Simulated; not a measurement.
Geometry relaxation, with input and output: SiO₂ (part 1 of 2)

- system: SiO₂ (P4₃2₁2, 12 atoms in the cell)
- method: DFT LDA, scalar-relativistic, plane waves, PAW, no spin polarisation

The structure derives from a Materials Project entry.

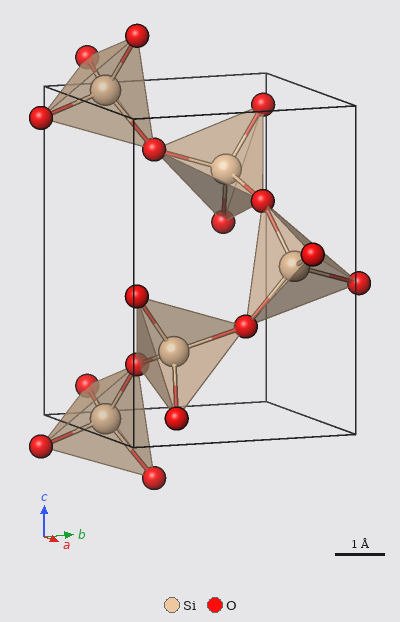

The input geometry (polyhedral view of the cell of the calculation, seen slightly off an axis; polyhedra are completed across the faces of the cell). An atom can appear more than once, as a periodic image.

**The input**
```yaml
crystal:
  lattice:
    - [4.97558882, 0.0, 0.0]
    - [0.0, 4.97558882, 0.0]
    - [0.0, 0.0, 6.90088944]
  atoms:
    - { symbol: Si, position: [0.19675344, 0.19675344, 0.0] }
    - { symbol: Si, position: [0.30324656, 0.69675344, 0.75] }
    - { symbol: Si, position: [0.69675344, 0.30324656, 0.25] }
    - { symbol: Si, position: [0.80324656, 0.80324656, 0.5] }
    - { symbol: O, position: [0.61038707, 0.73824237, 0.68204156] }
    - { symbol: O, position: [0.38961293, 0.26175763, 0.18204156] }
    - { symbol: O, position: [0.73824237, 0.61038707, 0.31795844] }
    - { symbol: O, position: [0.23824237, 0.88961293, 0.93204156] }
    - { symbol: O, position: [0.26175763, 0.38961293, 0.81795844] }
    - { symbol: O, position: [0.11038707, 0.76175763, 0.56795844] }
    - { symbol: O, position: [0.88961293, 0.23824237, 0.06795844] }
    - { symbol: O, position: [0.76175763, 0.11038707, 0.43204156] }
basis:
  ecutwfc: 420
kpoints:
  mp_grid: { grid: [6, 6, 4] }
hamiltonian:
  xc: lda
scf:
  occupations: { method: gaussian, width: 0.02 }
output:
  forces: true
  stress: true
  eigenvalues: true
  write_density: true
  write_potential: true
  elf: true
  volumetric_format: npy
relax:
  adjacent_minimum: "off"
  f_tol: 0.005
  max_steps: 80
  cell: { stress_tol: 0.05 }
```

Machine: 2 threads of Arm Neoverse V1, 24 GiB of memory available, shared host.

Command:
```bash
dft run input.yaml --threads 2 --pin off --max-ram 5120MiB --backend cpu --events-out ev --progress --plain --runs-dir out
```

**The program's output**
```
Engine: dft, aarch64-unknown-linux-gnu
Pseudopotentials: kind: paw
Pseudopotential: Si, paw, valence charge 4, recommended cutoff 420 eV (normal), Si.paw
Pseudopotential: O, paw, valence charge 6, recommended cutoff 420 eV (normal), O.paw
Functional definition: SPW92
  exchange = slater_x
  correlation = pw_c
Crystal: 12 atoms, lattice volume = 170.842 Å³
Basis set: ecut = 420 eV, 3355 PW (Γ)
Bands: 44, of which v1, the nominal top of the filled ones, is band 32 counted from 1 (31 counted from 0)
Symmetry: 8 space group operations
Space group: P43212 (ITA 96), of the structure as read, at distance tolerance 5.5e-5 Å
k-points: 30 of 144 (time reversal used)
Non-local potential: Si, projectors of the file, l = 0: 2, l = 1: 2, l = 2: 2
Non-local potential: O, projectors of the file, l = 0: 2, l = 1: 2, l = 2: 1
PAW form: soft (Blöchl's): semilocal exchange-correlation on the pseudo side does not see the compensation charge
PAW frozen core: Si, regenerated for the run's functional, and the local potential with it (the file was generated under x = pbe(κ = 0.804, μ = 0.2195149727645171), c = pbe(β = 0.06672455060314922))
PAW frozen core: O, regenerated for the run's functional, and the local potential with it (the file was generated under x = pbe(κ = 0.804, μ = 0.2195149727645171), c = pbe(β = 0.06672455060314922))
PAW one-centre angular grid: Si, 110 points (default); XC on 64 Gauss nodes
PAW one-centre angular grid: O, 110 points (default); XC on 64 Gauss nodes
Initial density: superposition of atomic densities (neutral atoms: chi_scale 0, normalization atom), corrected by the library's trained network
Initial wavefunctions: pseudopotential atomic-orbital guess
Functional: x = slater, c = lda
SCF iter   1: F=—  HF=-6890.801474 eV  |F-HF|=—  |Δ(HF+E_count)|=         —  Δρ=1.22e-2  dr2=2.29e-1  ethr=1.77e-3  ⟨swp⟩=7.4  Hψ=6824  notcnv=0  defer=18
preconditioner: auto → Resta (q_TF=auto, 2.316 Å⁻¹)  ε∞=2.9  [insulator: Δε(μ)=5.325 eV  Ē_g=16.304 eV  σ=0.020 eV  W_gap=1.00  n_scr=36 (ndim 8)  ℏωp=22.7 eV  f_vac=0.221  D(μ)=0.00/eV (n_scr^D=0)  ε∞_Penn≈2.9]
SCF iter   2: F=—  HF=-6890.736642 eV  |F-HF|=—  |Δ(HF+E_count)|=   6.48e-2  Δρ=3.28e-3  dr2=6.06e-3  ethr=3.58e-4  ⟨swp⟩=2.1  Hψ=2483  notcnv=0  defer=155
SCF iter   3: F=—  HF=-6890.734958 eV  |F-HF|=—  |Δ(HF+E_count)|=   1.68e-3  Δρ=1.47e-3  dr2=2.11e-3  ethr=9.47e-6  ⟨swp⟩=2.9  Hψ=2104  notcnv=0  defer=155
SCF iter   4: F=—  HF=-6890.734307 eV  |F-HF|=—  |Δ(HF+E_count)|=   6.51e-4  Δρ=1.21e-4  dr2=4.81e-5  ethr=3.30e-6  ⟨swp⟩=2.0  Hψ=1866  notcnv=0  defer=155
SCF iter   5: F=—  HF=-6890.734329 eV  |F-HF|=—  |Δ(HF+E_count)|=   2.20e-5  Δρ=3.25e-5  dr2=1.77e-6  ethr=7.51e-8  ⟨swp⟩=2.9  Hψ=2235  notcnv=0  defer=155
SCF iter   6: F=-6890.734330 eV  HF=-6890.734330 eV  |F-HF|=6.51e-8  |Δ(HF+E_count)|=   7.77e-7  Δρ=5.04e-6  dr2=4.70e-8  ethr=1.56e-10  ⟨swp⟩=16.4  Hψ=10699  notcnv=0
SCF 1 converged in 6 iterations: F = -6890.734330 eV  dr2 = 4.70e-8
  greatest PAW one-centre occupation: 0.857 electrons in one spin orbital (limit 2), on the O atom at site 11 (counted from 0), in its partial waves of l = 0
relax step   1: F+E_penalty+E_count = -6890.73433003 eV  Δ(F+E_penalty+E_count) = +0.000e0 eV  max|allowed force component| = 7.547e-2 eV/Å  Δτ_max = 0.0000 Å  P = -1.585 GPa  Ω = 170.842 Å³  (6 SCF iters, dr2 threshold 1.00e-7 eV, accepted)
Crystal: 12 atoms, lattice volume = 170.066 Å³
Basis set: ecut = 420 eV, 3339 PW (Γ)
Initial density: handed on by an earlier stage of this run
Initial wavefunctions: those handed on with the density
iter 1 solved again at ethr=2.64e-6 eV; its pass at ethr=3.10e-3 eV (dr2=1.69e-3 eV) is discarded
SCF iter   1: F=—  HF=-6890.744134 eV  |F-HF|=—  |Δ(HF+E_count)|=         —  Δρ=9.65e-4  dr2=1.43e-3  ethr=2.64e-6  ⟨swp⟩=4.2  Hψ=5033  notcnv=0
preconditioner: auto → Resta (q_TF=auto, 2.318 Å⁻¹)  ε∞=2.9  [insulator: Δε(μ)=5.525 eV  Ē_g=16.474 eV  σ=0.020 eV  W_gap=1.00  n_scr=36 (ndim 8)  ℏωp=22.8 eV  f_vac=0.206  D(μ)=0.00/eV (n_scr^D=0)  ε∞_Penn≈2.9]
SCF iter   2: F=—  HF=-6890.743671 eV  |F-HF|=—  |Δ(HF+E_count)|=   4.63e-4  Δρ=3.09e-4  dr2=1.33e-4  ethr=2.23e-6  ⟨swp⟩=2.0  Hψ=2040  notcnv=0
SCF iter   3: F=—  HF=-6890.743625 eV  |F-HF|=—  |Δ(HF+E_count)|=   4.62e-5  Δρ=1.35e-4  dr2=3.86e-5  ethr=2.07e-7  ⟨swp⟩=2.0  Hψ=1959  notcnv=0
SCF iter   4: F=-6890.743612 eV  HF=-6890.743611 eV  |F-HF|=3.44e-7  |Δ(HF+E_count)|=   1.37e-5  Δρ=1.95e-5  dr2=8.04e-7  ethr=1.87e-9  ⟨swp⟩=11.9  Hψ=11924  notcnv=0
SCF 2 converged in 4 iterations: F = -6890.743612 eV  dr2 = 8.04e-7
  greatest PAW one-centre occupation: 0.857 electrons in one spin orbital (limit 2), on the O atom at site 9 (counted from 0), in its partial waves of l = 0
relax step   2: F+E_penalty+E_count = -6890.74361156 eV  Δ(F+E_penalty+E_count) = -9.282e-3 eV  max|allowed force component| = 4.466e-2 eV/Å  Δτ_max = 0.0007 Å  P = -0.820 GPa  Ω = 170.066 Å³  energy of the carried Pulay correction = +3.598e-3 eV  (4 SCF iters, dr2 threshold 1.20e-6 eV, accepted)
Crystal: 12 atoms, lattice volume = 169.227 Å³
Basis set: ecut = 420 eV, 3307 PW (Γ)
iter 1 solved again at ethr=3.20e-6 eV; its pass at ethr=3.10e-3 eV (dr2=2.05e-3 eV) is discarded
SCF iter   1: F=—  HF=-6890.750296 eV  |F-HF|=—  |Δ(HF+E_count)|=         —  Δρ=1.06e-3  dr2=1.73e-3  ethr=3.20e-6  ⟨swp⟩=4.2  Hψ=5074  notcnv=0
preconditioner: auto → Resta (q_TF=auto, 2.320 Å⁻¹)  ε∞=2.9  [insulator: Δε(μ)=5.552 eV  Ē_g=16.516 eV  σ=0.020 eV  W_gap=1.00  n_scr=36 (ndim 8)  ℏωp=22.8 eV  f_vac=0.205  D(μ)=0.00/eV (n_scr^D=0)  ε∞_Penn≈2.9]
SCF iter   2: F=—  HF=-6890.749739 eV  |F-HF|=—  |Δ(HF+E_count)|=   5.57e-4  Δρ=3.40e-4  dr2=1.68e-4  ethr=2.70e-6  ⟨swp⟩=2.0  Hψ=2040  notcnv=0
SCF iter   3: F=—  HF=-6890.749680 eV  |F-HF|=—  |Δ(HF+E_count)|=   5.88e-5  Δρ=1.47e-4  dr2=4.87e-5  ethr=2.63e-7  ⟨swp⟩=2.0  Hψ=1969  notcnv=0
SCF iter   4: F=-6890.749666 eV  HF=-6890.749665 eV  |F-HF|=5.59e-7  |Δ(HF+E_count)|=   1.53e-5  Δρ=2.32e-5  dr2=1.14e-6  ethr=1.87e-9  ⟨swp⟩=12.1  Hψ=12036  notcnv=0
SCF 3 converged in 4 iterations: F = -6890.749666 eV  dr2 = 1.14e-6
  greatest PAW one-centre occupation: 0.858 electrons in one spin orbital (limit 2), on the O atom at site 11 (counted from 0), in its partial waves of l = 0
relax step   3: F+E_penalty+E_count = -6890.74966559 eV  Δ(F+E_penalty+E_count) = -6.054e-3 eV  max|allowed force component| = 1.014e-2 eV/Å  Δτ_max = 0.0009 Å  P = +0.024 GPa  Ω = 169.227 Å³  energy of the carried Pulay correction = +7.509e-3 eV  (4 SCF iters, dr2 threshold 1.20e-6 eV, accepted)
Crystal: 12 atoms, lattice volume = 169.209 Å³
iter 1 solved again at ethr=6.40e-8 eV; its pass at ethr=3.10e-3 eV (dr2=4.10e-5 eV) is discarded
SCF iter   1: F=—  HF=-6890.749832 eV  |F-HF|=—  |Δ(HF+E_count)|=         —  Δρ=1.82e-4  dr2=4.43e-5  ethr=6.40e-8  ⟨swp⟩=3.0  Hψ=5324  notcnv=0
preconditioner: auto → Resta (q_TF=auto, 2.320 Å⁻¹)  ε∞=2.9  [insulator: Δε(μ)=5.539 eV  Ē_g=16.503 eV  σ=0.020 eV  W_gap=1.00  n_scr=36 (ndim 8)  ℏωp=22.8 eV  f_vac=0.206  D(μ)=0.00/eV (n_scr^D=0)  ε∞_Penn≈2.9]
SCF iter   2: F=—  HF=-6890.749818 eV  |F-HF|=—  |Δ(HF+E_count)|=   1.32e-5  Δρ=8.65e-5  dr2=1.07e-5  ethr=6.40e-8  ⟨swp⟩=2.0  Hψ=2050  notcnv=0
SCF iter   3: F=—  HF=-6890.749810 eV  |F-HF|=—  |Δ(HF+E_count)|=   8.02e-6  Δρ=1.85e-5  dr2=3.88e-7  ethr=1.68e-8  ⟨swp⟩=2.0  Hψ=2040  notcnv=0
SCF iter   4: F=—  HF=-6890.749810 eV  |F-HF|=—  |Δ(HF+E_count)|=   2.71e-7  Δρ=6.32e-6  dr2=6.16e-8  ethr=6.06e-10  ⟨swp⟩=2.0  Hψ=2208  notcnv=0
SCF iter   5: F=-6890.749810 eV  HF=-6890.749810 eV  |F-HF|=2.10e-9  |Δ(HF+E_count)|=   2.09e-9  Δρ=1.38e-6  dr2=4.36e-9  ethr=1.00e-11  ⟨swp⟩=8.2  Hψ=8746  notcnv=0
SCF 4 converged in 5 iterations: F = -6890.749810 eV  dr2 = 4.36e-9
  greatest PAW one-centre occupation: 0.858 electrons in one spin orbital (limit 2), on the O atom at site 10 (counted from 0), in its partial waves of l = 0
relax step   4: F+E_penalty+E_count = -6890.74980998 eV  Δ(F+E_penalty+E_count) = -1.444e-4 eV  max|allowed force component| = 1.993e-3 eV/Å  Δτ_max = 0.0012 Å  P = -0.003 GPa  Ω = 169.209 Å³  energy of the carried Pulay correction = +7.592e-3 eV  (5 SCF iters, dr2 threshold 6.42e-9 eV, accepted)
Initial wavefunctions: pseudopotential atomic-orbital guess (no wavefunctions were taken with the density)
iter 1 solved again at ethr=3.17e-7 eV; its pass at ethr=3.10e-3 eV (dr2=2.03e-4 eV) is discarded
SCF iter   1: F=—  HF=-6890.742111 eV  |F-HF|=—  |Δ(HF+E_count)|=         —  Δρ=9.87e-5  dr2=2.40e-6  ethr=3.17e-7  ⟨swp⟩=4.0  Hψ=10269  notcnv=0
preconditioner: auto → Resta (q_TF=auto, 2.320 Å⁻¹)  ε∞=2.9  [insulator: Δε(μ)=5.539 eV  Ē_g=16.504 eV  σ=0.020 eV  W_gap=1.00  n_scr=36 (ndim 8)  ℏωp=22.8 eV  f_vac=0.206  D(μ)=0.00/eV (n_scr^D=0)  ε∞_Penn≈2.9]
SCF iter   2: F=—  HF=-6890.742110 eV  |F-HF|=—  |Δ(HF+E_count)|=   1.37e-6  Δρ=4.56e-5  dr2=6.10e-7  ethr=3.75e-9  ⟨swp⟩=2.0  Hψ=2147  notcnv=0
SCF iter   3: F=—  HF=-6890.742110 eV  |F-HF|=—  |Δ(HF+E_count)|=   7.84e-8  Δρ=1.70e-5  dr2=5.95e-8  ethr=9.54e-10  ⟨swp⟩=2.0  Hψ=2025  notcnv=0
SCF iter   4: F=—  HF=-6890.742110 eV  |F-HF|=—  |Δ(HF+E_count)|=   1.56e-8  Δρ=5.33e-7  dr2=3.67e-10  ethr=9.29e-11  ⟨swp⟩=2.0  Hψ=2280  notcnv=0
SCF iter   5: F=-6890.742110 eV  HF=-6890.742110 eV  |F-HF|=0.00e0  |Δ(HF+E_count)|=  3.18e-11  Δρ=1.30e-7  dr2=2.50e-11  ethr=1.00e-12  ⟨swp⟩=7.0  Hψ=6407  notcnv=0
SCF 5 converged in 5 iterations: F = -6890.742110 eV  dr2 = 2.50e-11
  greatest PAW one-centre occupation: 0.858 electrons in one spin orbital (limit 2), on the O atom at site 8 (counted from 0), in its partial waves of l = 0
relax step   5: F+E_penalty+E_count = -6890.74210993 eV  Δ(F+E_penalty+E_count) = +7.700e-3 eV  max|allowed force component| = 2.023e-3 eV/Å  Δτ_max = 0.0000 Å  P = -0.076 GPa  Ω = 169.209 Å³  stress off target by 7.85e-2 GPa  SCF on the basis re-selected at this cell (its energy is not comparable with the rows above)  (5 SCF iters)
basis re-selected at this cell: Δ(F+E_penalty+E_count) = +7.700e-3 eV, ΔP = -0.073 GPa vs the last step (what re-selecting the basis moved, of the pressure what is left beyond the Pulay correction that the steps carried, after the strain that the cell walked since its last selection, with what the two solves' SCF thresholds leave and, on support functions, any second-order correction that the steps lacked; it is no measure of the basis error at this ecutwfc). This SCF's stress stands 7.85e-2 GPa from its target on what of the cell is left free (relax.cell.stress_tol is 5.00e-2 GPa) and its largest allowed force component is 2.02e-3 eV/Å (relax.f_tol is 5.00e-3 eV/Å): not within both, so this SCF does not close the relaxation
Crystal: 12 atoms, lattice volume = 168.945 Å³
Basis set: ecut = 420 eV, 3291 PW (Γ)
iter 1 solved again at ethr=3.87e-7 eV; its pass at ethr=3.10e-3 eV (dr2=2.48e-4 eV) is discarded
SCF iter   1: F=—  HF=-6890.743548 eV  |F-HF|=—  |Δ(HF+E_count)|=         —  Δρ=4.91e-4  dr2=2.56e-4  ethr=3.87e-7  ⟨swp⟩=3.0  Hψ=6101  notcnv=0
preconditioner: auto → Resta (q_TF=auto, 2.321 Å⁻¹)  ε∞=2.9  [insulator: Δε(μ)=5.542 eV  Ē_g=16.507 eV  σ=0.020 eV  W_gap=1.00  n_scr=36 (ndim 8)  ℏωp=22.9 eV  f_vac=0.205  D(μ)=0.00/eV (n_scr^D=0)  ε∞_Penn≈2.9]
SCF iter   2: F=—  HF=-6890.743480 eV  |F-HF|=—  |Δ(HF+E_count)|=   6.81e-5  Δρ=2.57e-4  dr2=5.97e-5  ethr=3.87e-7  ⟨swp⟩=2.0  Hψ=2040  notcnv=0
SCF iter   3: F=—  HF=-6890.743463 eV  |F-HF|=—  |Δ(HF+E_count)|=   1.68e-5  Δρ=7.08e-5  dr2=6.01e-6  ethr=9.33e-8  ⟨swp⟩=2.9  Hψ=2330  notcnv=0
SCF iter   4: F=—  HF=-6890.743460 eV  |F-HF|=—  |Δ(HF+E_count)|=   3.38e-6  Δρ=1.35e-5  dr2=1.77e-7  ethr=9.39e-9  ⟨swp⟩=2.0  Hψ=2040  notcnv=0
SCF iter   5: F=-6890.743460 eV  HF=-6890.743460 eV  |F-HF|=7.22e-9  |Δ(HF+E_count)|=   6.71e-8  Δρ=2.18e-6  dr2=7.71e-9  ethr=2.41e-11  ⟨swp⟩=7.7  Hψ=8651  notcnv=0
SCF 6 converged in 5 iterations: F = -6890.743460 eV  dr2 = 7.71e-9
relax step   6: F+E_penalty+E_count = -6890.74346004 eV  Δ(F+E_penalty+E_count) = -1.350e-3 eV  max|allowed force component| = 1.235e-3 eV/Å  Δτ_max = 0.0033 Å  P = -0.070 GPa  Ω = 168.945 Å³  energy of the carried Pulay correction = +1.234e-3 eV  (5 SCF iters, dr2 threshold 1.54e-8 eV, accepted)
Crystal: 12 atoms, lattice volume = 168.423 Å³
iter 1 solved again at ethr=1.36e-6 eV; its pass at ethr=3.10e-3 eV (dr2=8.70e-4 eV) is discarded
SCF iter   1: F=—  HF=-6890.746291 eV  |F-HF|=—  |Δ(HF+E_count)|=         —  Δρ=9.05e-4  dr2=8.70e-4  ethr=1.36e-6  ⟨swp⟩=3.0  Hψ=5682  notcnv=0
preconditioner: auto → Resta (q_TF=auto, 2.322 Å⁻¹)  ε∞=2.9  [insulator: Δε(μ)=5.550 eV  Ē_g=16.515 eV  σ=0.020 eV  W_gap=1.00  n_scr=36 (ndim 8)  ℏωp=22.9 eV  f_vac=0.202  D(μ)=0.00/eV (n_scr^D=0)  ε∞_Penn≈2.9]
SCF iter   2: F=—  HF=-6890.746052 eV  |F-HF|=—  |Δ(HF+E_count)|=   2.39e-4  Δρ=4.71e-4  dr2=1.95e-4  ethr=1.36e-6  ⟨swp⟩=2.1  Hψ=2044  notcnv=0
SCF iter   3: F=—  HF=-6890.745998 eV  |F-HF|=—  |Δ(HF+E_count)|=   5.34e-5  Δρ=1.35e-4  dr2=2.24e-5  ethr=3.05e-7  ⟨swp⟩=2.2  Hψ=2236  notcnv=0
SCF iter   4: F=—  HF=-6890.745997 eV  |F-HF|=—  |Δ(HF+E_count)|=   9.52e-7  Δρ=2.46e-5  dr2=5.87e-7  ethr=3.50e-8  ⟨swp⟩=2.0  Hψ=2040  notcnv=0
SCF iter   5: F=—  HF=-6890.745998 eV  |F-HF|=—  |Δ(HF+E_count)|=   9.36e-7  Δρ=3.95e-6  dr2=2.48e-8  ethr=9.17e-10  ⟨swp⟩=2.0  Hψ=2206  notcnv=0
SCF iter   6: F=-6890.745998 eV  HF=-6890.745998 eV  |F-HF|=4.14e-10  |Δ(HF+E_count)|=   2.42e-8  Δρ=4.85e-7  dr2=3.64e-10  ethr=2.20e-11  ⟨swp⟩=9.4  Hψ=8104  notcnv=0
SCF 7 converged in 6 iterations: F = -6890.745998 eV  dr2 = 3.64e-10
  greatest PAW one-centre occupation: 0.858 electrons in one spin orbital (limit 2), on the O atom at site 7 (counted from 0), in its partial waves of l = 0
relax step   7: F+E_penalty+E_count = -6890.74599837 eV  Δ(F+E_penalty+E_count) = -2.538e-3 eV  max|allowed force component| = 6.245e-4 eV/Å  Δτ_max = 0.0060 Å  P = -0.005 GPa  Ω = 168.423 Å³  energy of the carried Pulay correction = +3.652e-3 eV  (6 SCF iters, dr2 threshold 1.41e-8 eV, accepted)
iter 1 solved again at ethr=3.47e-7 eV; its pass at ethr=3.10e-3 eV (dr2=2.22e-4 eV) is discarded
SCF iter   1: F=—  HF=-6890.742745 eV  |F-HF|=—  |Δ(HF+E_count)|=         —  Δρ=4.15e-5  dr2=4.43e-7  ethr=3.47e-7  ⟨swp⟩=4.0  Hψ=10296  notcnv=0
preconditioner: auto → Resta (q_TF=auto, 2.322 Å⁻¹)  ε∞=2.9  [insulator: Δε(μ)=5.548 eV  Ē_g=16.512 eV  σ=0.020 eV  W_gap=1.00  n_scr=36 (ndim 8)  ℏωp=22.9 eV  f_vac=0.202  D(μ)=0.00/eV (n_scr^D=0)  ε∞_Penn≈2.9]
SCF iter   2: F=—  HF=-6890.742746 eV  |F-HF|=—  |Δ(HF+E_count)|=   6.95e-7  Δρ=1.90e-5  dr2=1.21e-7  ethr=6.93e-10  ⟨swp⟩=2.3  Hψ=2293  notcnv=0
SCF iter   3: F=—  HF=-6890.742746 eV  |F-HF|=—  |Δ(HF+E_count)|=   7.20e-9  Δρ=8.42e-6  dr2=1.48e-8  ethr=1.88e-10  ⟨swp⟩=2.0  Hψ=2034  notcnv=0
SCF iter   4: F=-6890.742746 eV  HF=-6890.742746 eV  |F-HF|=3.18e-11  |Δ(HF+E_count)|=   3.90e-9  Δρ=2.79e-7  dr2=8.00e-11  ethr=1.00e-12  ⟨swp⟩=6.1  Hψ=7598  notcnv=0
SCF 8 converged in 4 iterations: F = -6890.742746 eV  dr2 = 8.00e-11
relax step   8: F+E_penalty+E_count = -6890.74274615 eV  Δ(F+E_penalty+E_count) = +3.252e-3 eV  max|allowed force component| = 5.874e-4 eV/Å  Δτ_max = 0.0000 Å  P = -0.023 GPa  Ω = 168.423 Å³  stress off target by 2.54e-2 GPa  SCF on the basis re-selected at this cell (its energy is not comparable with the rows above)  (4 SCF iters)
```

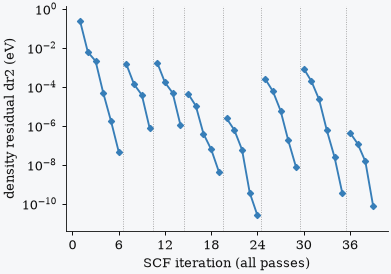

Convergence of the self-consistent field: density residual dr2 against the SCF iteration. The dotted lines part the SCF passes of the relaxation: geometry steps, rejected trials and re-solves on a re-selected basis. The 8 passes take 4 to 6 iterations each, 39 in all.

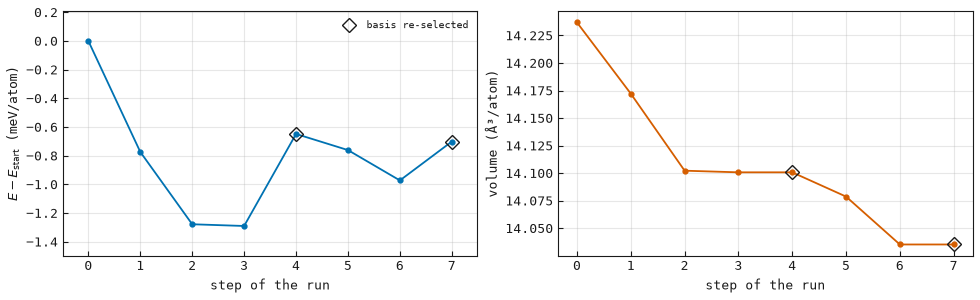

Progress of the relaxation, step by step (the first geometry is step 0 here and step 1 in the log).

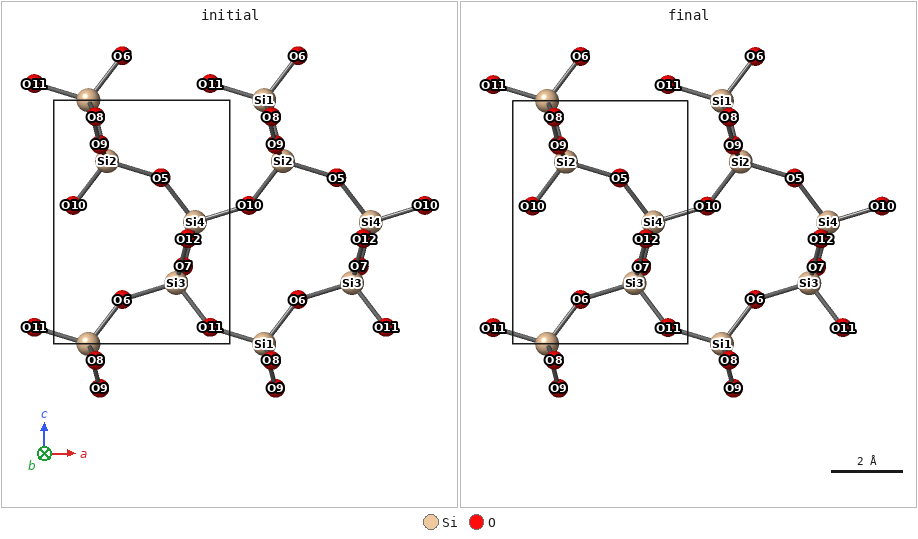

Before (left) and after (right) the relaxation, at one scale (ball-and-stick view of the cell of the calculation, repeated 2 × 1 × 1, with bonded neighbours outside it, along the b axis). The largest moves relative to the cell, 0.011 Å, are those of 8 atoms (O5, O6, O7, O8 and others). By element the largest moves are O 0.011 Å, Si 0.004 Å. The volume changes by −1.4 %, with a = b 4.976 → 4.948 Å (−0.5 %), c 6.901 → 6.878 Å (−0.3 %). Among the contacts that change: Si1–O11 1.612 → 1.608 Å. The space group stays P4_32_12 (No. 96). The energy falls by 1.0 meV per atom in 5 geometry steps. The largest force component goes from 0.075 to 0.00059 eV/Å. Pressure: −1.58 GPa at the start and −0.02 GPa at the end. The energy change given includes the shifts at the re-selections in mid-walk, which come without any move. A last SCF at the same geometry on a re-selected plane-wave basis shifts the energy by +0.3 meV per atom. (Atoms are counted from 1 in the order of the input.)
